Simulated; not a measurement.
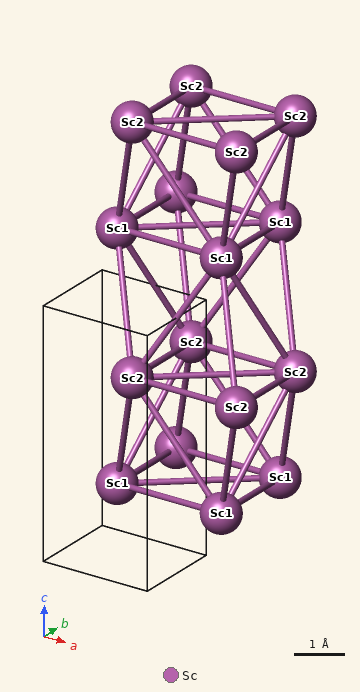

This is a symmetric starting cell of Sc. A ball-and-stick model of the cell of the calculation, repeated 2 × 2 × 2 with one cell outlined, seen from a free direction.

These are results of DFT PBEsol, scalar-relativistic, plane waves, PAW, not measurements. Set-up: plane-wave cutoff 420 eV; k-point mesh 15 × 15 × 8; occupations gaussian; smearing width 0.1 eV; no spin polarisation.

Now this is done to it. The cell is strained by +8.3 % along c and −0.7 % across it (volume +6.8 %), the atoms keeping their fractional coordinates. No relaxation follows. The starting cell wasn't computed here and needn't be at equilibrium, so the pressure needn't be due to the change alone.

> What is the effect?

The pressure is −5.3 GPa (not all of it need come from the change, since the unchanged cell can be under pressure at this level too). The principal stresses (compression positive) are −9.5 GPa along c and −3.2 GPa across it. All forces vanish by symmetry. Some distances before and after: Sc–Sc 3.254 → 3.426 Å, Sc–Sc 3.309 → 3.286 Å. The space group stays P6_3/mmc (No. 194).

Drawn alike, the variant:

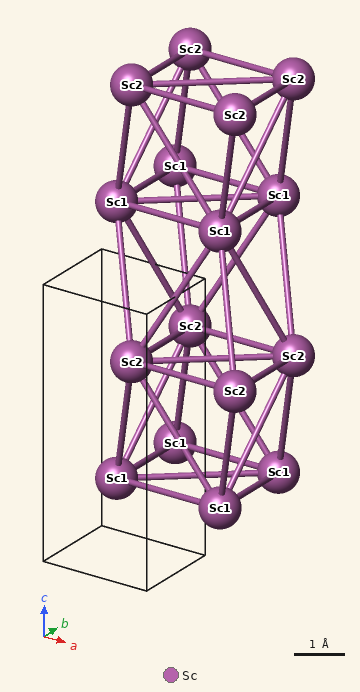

The PBEsol single point behind this (2 atoms in its input) took 9.1 s on one thread (processor not recorded). The program was a development build.
